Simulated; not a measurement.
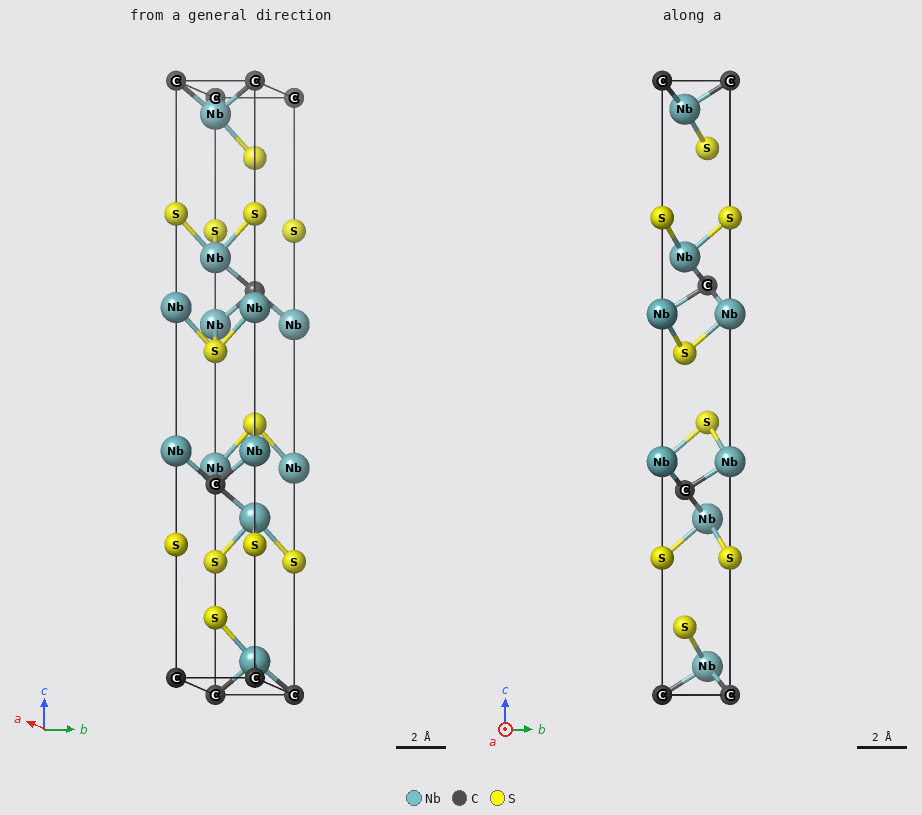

The image is a ball-and-stick drawing of a crystal, viewed from a general direction and along the a axis. The edges of the conventional unit cell are marked.

**Determine the stoichiometry.**

Nb2CS2. The cell holds 6 Nb, 3 C, 6 S, counting shared atoms by their share.

**What are the crystal system and the lattice centring?**

Rhombohedral (trigonal R) lattice; the crystal system is trigonal.

**What space-group symmetry does the structure have?**

R-3m (No. 166), with Nb on 6c, C on 3a and S on 6c.

**What kind of network do the bonds form?**

The bonds build Nb2CS2 layers parallel to (001).

The structure was taken from a structure as deposited in the Crystallography Open Database. It was relaxed at fixed volume with the program, DFT PBE+D3(BJ), scalar-relativistic, plane waves, PAW.

Cost: the PBE+D3(BJ) fixed-volume relaxation behind this (5 atoms in its input) took 2.1 min on one thread (processor not recorded). The program was a development build.
